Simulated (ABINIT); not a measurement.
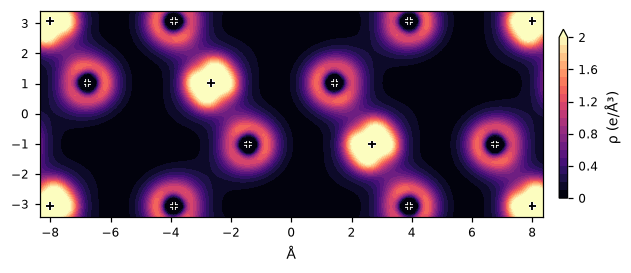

The valence pseudo-density on a plane through atoms (crosses mark nuclei in the plane).

Computed with Kohn-Sham DFT of a periodic cell, PBE, JTH PAW PBE v2.0 in ABINIT 10.8.3.

Candidates:
A. Cu₃Pt, a = 3.71 Å, b = 3.71 Å, c = 3.71 Å, α = 90.00°, β = 90.00°, γ = 90.00°. Space group Pm-3m; computed pressure about 3 GPa in this cell.
B. PtS₂, a = 3.54 Å, b = 3.54 Å, c = 16.01 Å, α = 90.00°, β = 90.00°, γ = 120.00°. Space group R-3m; a generated structure, not necessarily the stable one; computed pressure about 4 GPa in this cell.
C. GaN, a = 2.98 Å, b = 2.98 Å, c = 2.68 Å, α = 90.00°, β = 90.00°, γ = 120.00°. Space group P-6m2; a generated structure, not necessarily the stable one.

**Which system is this?**

Candidate B: PtS₂ on the (110) plane of the conventional cell, which holds Pt and S. Pt–S (2.39 Å): the density is about 0.64 e/Å³ at the midpoint.

Timing: 3 timed runs behind this (PBE single point; inputs of 2 to 4 atoms) took 3.1 to 3.6 min of wall time each, on one thread of Arm Neoverse V1 or Intel Xeon Platinum 8259CL (Skylake/Cascade Lake). Launch command: `abinit run.abi > log 2>&1`. The hosts were shared, so the times are rough.
